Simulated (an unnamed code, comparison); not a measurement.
System: SrTiO₃ (cubic perovskite), space group Pm-3m (No. 221).

Structure:
```yaml
crystal:
  lattice:
    - [3.90528, 0.00000, 0.00000]
    - [0.00000, 3.90528, 0.00000]
    - [0.00000, 0.00000, 3.90528]
  atoms:
    - { symbol: Sr, position: [0.50000, 0.50000, 0.50000] }
    - { symbol: Ti, position: [0.00000, 0.00000, 0.00000] }
    - { symbol: O, position: [0.50000, 0.00000, 0.00000] }
    - { symbol: O, position: [0.00000, 0.50000, 0.00000] }
    - { symbol: O, position: [0.00000, 0.00000, 0.50000] }
```

Computed with the unnamed code: density functional and related methods for the ideal system with static nuclei, beside a published experiment.

- measurement temperature: 295 K

The measurement: resonant ultrasound spectroscopy; single crystal.

Settings: PBE: 420 eV, k mesh 8×8×8, own relaxed cell; PBEsol: 420 eV, k mesh 8×8×8, own relaxed cell; r2SCAN: 500 eV, k mesh 8×8×8, own relaxed cell.

Where a cell is printed it is the start; the values come from the cell relaxed at the level named.

Describe the result: the elastic constant C11 by several levels of theory beside the measured value. The cases: PBE; PBEsol; r2SCAN.

The measured value is 311.58 GPa. Nearest: PBE. From nearest to farthest: PBE 313.9 (+0.7 %); PBEsol 350.0 (+12 %); r2SCAN 352.5 (+13 %) (values in GPa). All levels lie above the measurement.

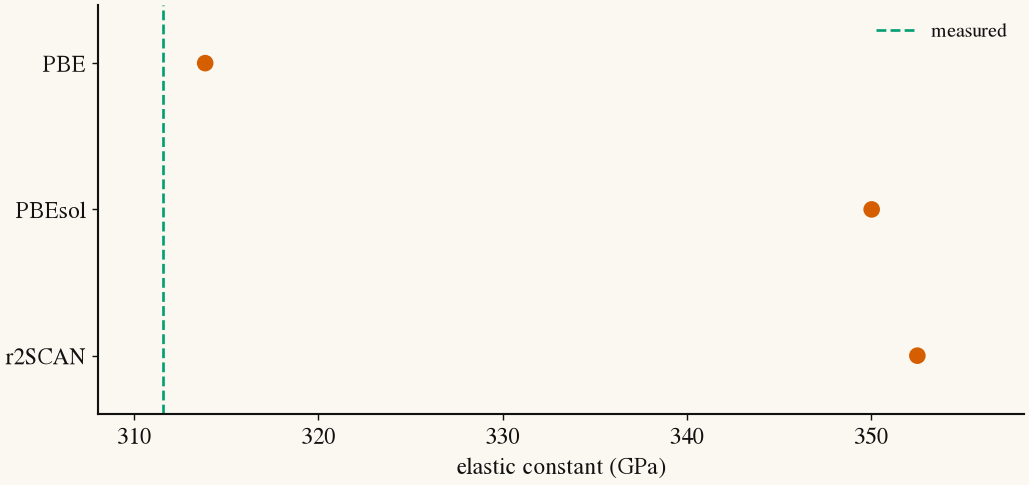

Caveats: about the measurement: sample density about 2% below theoretical; about the measurement and the calculation: same elastic constant of the cubic phase; adiabatic at 295 K against static, sample about 2% below full density; runs made as convergence tests (coarser mesh, lower cutoff, thinner slab) are left out here.

Notes kept with the whole set of runs made for this paper; some concern runs or levels that aren't shown here:
- Warning in the output of PBE, cutoff lowered to 240 eV elastic on 8×8×8: Warning: basis.ecutwfc = 240 eV is below the records' recommended 420 eV, and the density's cutoff is lower with it unless basis.ecutrho_ratio is high enough to keep the records' density cutoff: compare with a run at a higher cutoff
- Some levels began from another cell of the same structure; their results are brought to the same axes.
- The PBE, cutoff lowered to 240 eV energy-volume fit is poor and is not used.
- The levels marked 'coarse k mesh' or 'cutoff lowered' are unconverged on purpose, to show what the saving costs.
- The runs used are flagged as follows: the cutoff lies below the one recommended for the datasets (PBE, cutoff lowered to 240 eV elastic on 8×8×8).

Time and hardware: 13 of the runs behind this (unnamed code; inputs of 5 atoms) needed 3 to 61 s of wall time each (median 15 s), on 1 to 2 threads of various AMD EPYC and Intel Xeon processors. Of these: PBEsol cell relaxation, 3 s on 2 threads; r2SCAN cell relaxation, 6.7 s on 2 threads; PBEsol elastic-constant run, 14 s on 2 threads; PBE elastic-constant run (3 runs), 7.2 to 45 s each on 1 to 2 threads; r2SCAN elastic-constant run, 21 s on 2 threads; PBE+D3(BJ) cell relaxation, 61 s on one thread. Launch command of the longest: `dft run input.yaml --threads 1 --pin off --max-ram 2560MiB --backend cpu --events-out ev --progress --plain --runs-dir out`. The times give a sense of scale, and aren't a controlled comparison. The hosts were shared, and the unnamed code was a development build.
